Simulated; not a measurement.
**Al3Co3F (slab): density, localisation and related maps**

Input file:

```
crystal:
  lattice:
    - [2.822585536, 0.0, 0.0]
    - [0.0, 2.822585536, 0.0]
    - [0.0, 0.0, 26.0564638401]
  atoms:
    - { symbol: Co, position: [0.5, 0.5, 0.3262146411] }
    - { symbol: Al, position: [0.0, 0.0, 0.3803775075] }
    - { symbol: Co, position: [0.5, 0.5, 0.4345403737] }
    - { symbol: Al, position: [0.0, 0.0, 0.4887668167] }
    - { symbol: Co, position: [0.5, 0.5, 0.5460805388] }
    - { symbol: Al, position: [0.0, 0.0, 0.5968672791] }
    - { symbol: F, position: [0.0, 0.0, 0.6651804628] }
basis:
  ecutwfc: 420
kpoints:
  mp_grid: { grid: [10, 10, 1] }
hamiltonian:
  xc: pbesol
scf:
  occupations: { method: gaussian, width: 0.1 }
output:
  forces: true
  eigenvalues: true
  write_density: true
  write_potential: true
  elf: true
  volumetric_format: npy
relax:
  adjacent_minimum: "off"
  f_tol: 0.03
  max_steps: 70
  constraints: [{ sites: [0, 1, 2] }]
efield:
  axis: 3
  dipole_correction: true
  ramp_width: 0.04
```

Run with:

```sh
dft run input.yaml --threads 2 --pin off --max-ram 5120MiB --backend cpu --events-out ev --progress --plain --runs-dir out
```

The fields are those of the run's last geometry, not of the input's.

Relaxed with some atoms or directions held in place (force components of up to 0.8 eV/Å remain); computed without spin polarisation.

Computed with an electronic-structure code, DFT PBEsol, scalar-relativistic, plane waves, PAW.

The density is the valence pseudo-density of a PAW calculation; it isn't the true density close to the nuclei.

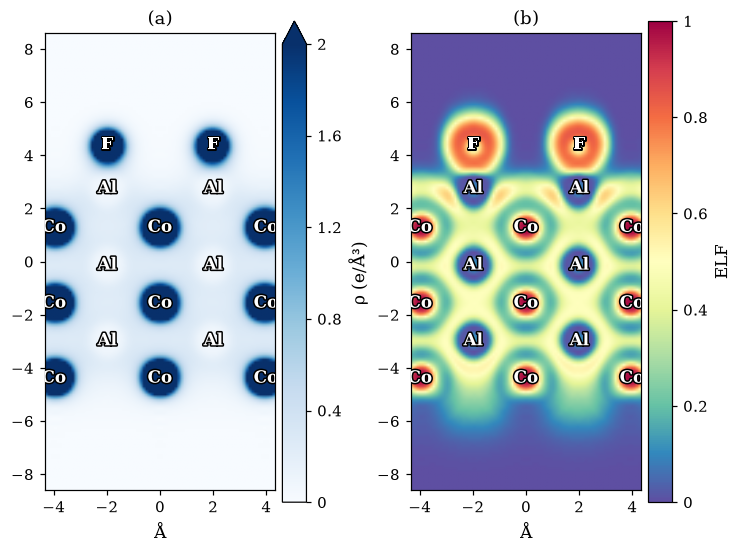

Figure 1. (a) valence electron density; (b) ELF on the (11̄0) plane of the calculation cell, a cut from vacuum to vacuum.

Interpret the plot.

The plane passes through Co, Al and F nuclei.
Al–F (1.63 Å): the density is about 0.93 e/Å³ at the midpoint; the ELF peaks at about 0.80 in the valence shell of F, 0.6 Å from its nucleus, and is about 0.75 at the midpoint.
Al–Co (2.44 Å): ρ is about 0.33 e/Å³ halfway; the ELF is about 0.40 at the midpoint.
The density dies away to nearly zero in the vacuum.
The ELF also peaks beside F, away from the bonds: lone-pair regions.
The features right at Co lie inside the PAW spheres, where the map follows smoothed inner orbitals and isn't to be read closely.

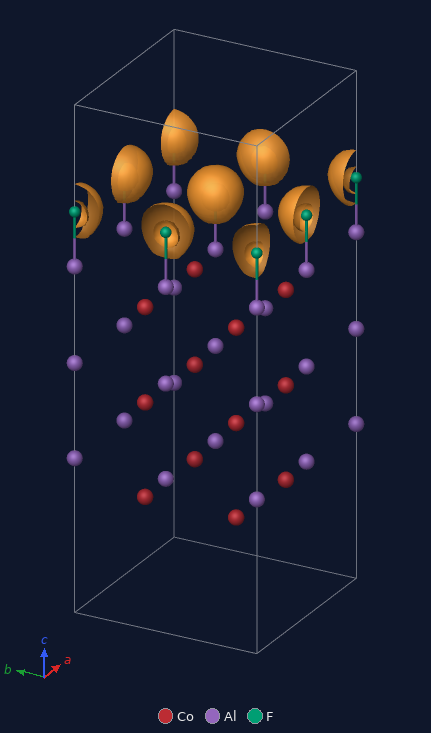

Figure 2. Isosurface of the electron localisation function at 0.75 (orange), seen at an oblique angle. Core shells and regions of very low density are left out. Sticks mark near contacts.

Describe the localisation domains.

The surface consists of one region wrapped around F (its valence shell), counted in one cell of 7 atoms. Counts are for one cell; the picture repeats the cell along the surface.

Does the calculation give a band gap?

It is gapless in this calculation (a metal or semimetal).

Cost: the PBEsol relaxation behind this (7 atoms in its input) needed 1.8 min of wall time on 2 threads of Intel Xeon at 2.5 GHz (Skylake/Cascade Lake), with a peak memory of 0.55 GiB. The host was shared, so the time is rough. The program was a development build.
